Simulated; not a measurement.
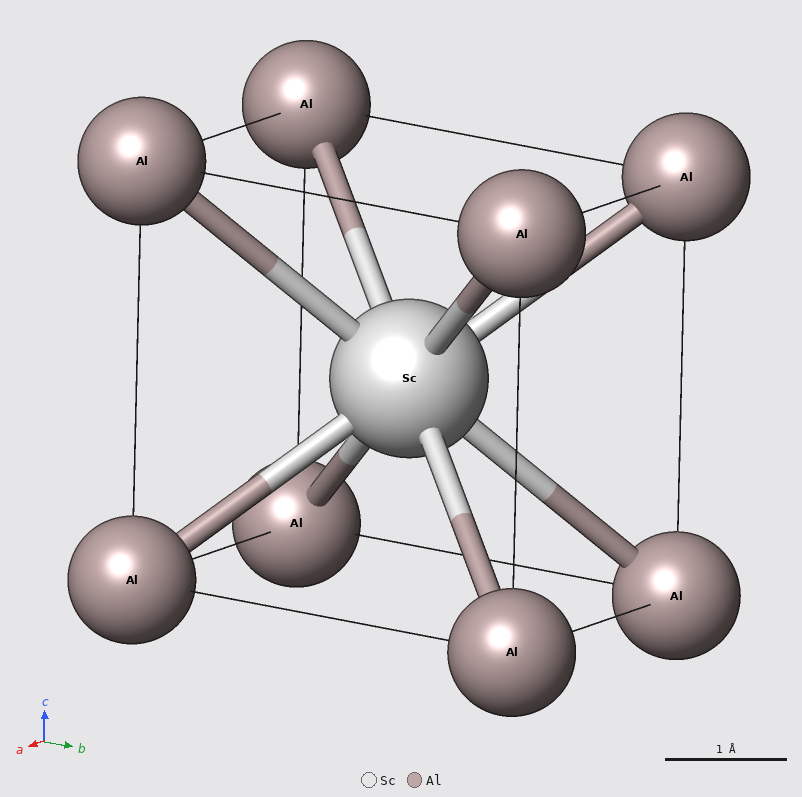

Drawn in the ball-and-stick manner and seen slightly off an axis. The frame is the conventional unit cell; atoms at its boundary are shown with their periodic copies.

Cell constants: a = 3.36 Å, b = 3.44 Å, c = 3.49 Å, α = 96.67°, β = 93.33°, γ = 91.27°.

A stick is drawn for Al–Sc up to 3.12 Å (cut-off distances).

Q: What is the chemical formula?

A: ScAl. The cell holds 1 Sc, 1 Al, counting shared atoms by their share.

Q: What is the Hermann-Mauguin symbol of the space group?

A: P-1 (No. 2), with Sc on 1h and Al on 1a.

The structure comes from a structure listed in the Materials Project. The cell was then strained or its atoms displaced on purpose. An electronic-structure calculation with the program was run on it.

Timing: the PBE single point behind this (2 atoms in its input) took 25 s on one thread (processor not recorded). The program was a development build.
